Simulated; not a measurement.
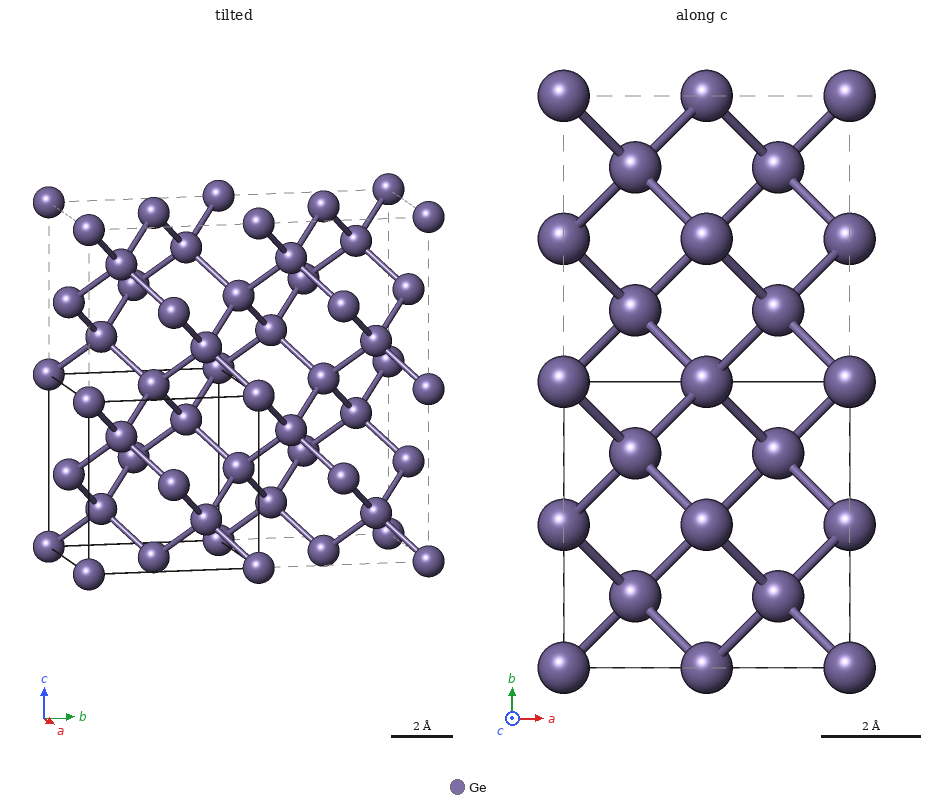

Shown here is a ball-and-stick view of the crystal, taken slightly off an axis and along the c axis. The solid box is one conventional unit cell, and 1×2×2 cells are shown.

In words:

- The element is germanium.
- Space group: Fd-3m (No. 227). Lattice: face-centred cubic.
- The prototype is diamond.
- The cell holds eight atoms.
- The Ge atoms are each bonded to four Ge in a tetrahedral arrangement at about 2.5 Å.
- The bonds build a three-dimensional framework.

The structure was taken from a structure based on an entry of the Crystallography Open Database. The cell was then strained or its atoms displaced on purpose. It was run through an electronic-structure code as a DFT input.

The PBE single point behind this (2 atoms in its input) needed 4 s of wall time on one thread of Arm Neoverse V2, with a peak memory of 0.35 GiB. The host was shared, and the program was a development build.
